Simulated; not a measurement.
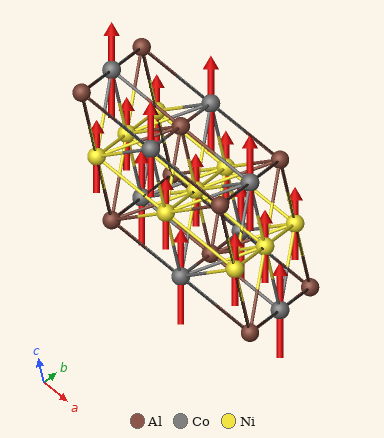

Drawn in the ball-and-stick manner and seen slightly off an axis. The edges of the cell (the run's own, in a reduced setting) are marked. Arrows are the site magnetic moments above 0.25 μB; longer means larger, and red and blue are up and down (without spin-orbit coupling the axis itself is arbitrary).

This is the state reached for AlCoNi2. Level of theory: DFT PBEsol, scalar-relativistic, plane waves, PAW. Settings were plane waves up to 420 eV, k-points about 0.15 Å⁻¹ apart, Gaussian smearing of 0.1 eV, collinear spins.

What magnetic order is shown?

Answer. Ferromagnetic (within this cell). Site moments: 2 Co +1.2 μB and 4 Ni +0.4 μB. The net spin moment of the whole cell is 3.5 μB.

The cell started as a structure listed in the Materials Project, with elements exchanged, so it need not be a known form of the compound. The final geometry of a relaxation with the program, DFT PBEsol, scalar-relativistic, plane waves, PAW is shown.

Timing: the PBEsol cell relaxation behind this (8 atoms in its input) took 8.5 min on one thread of Intel Xeon Platinum 8259CL (Skylake/Cascade Lake), with a peak memory of 1.1 GiB. The host was shared, and the program was a development build.
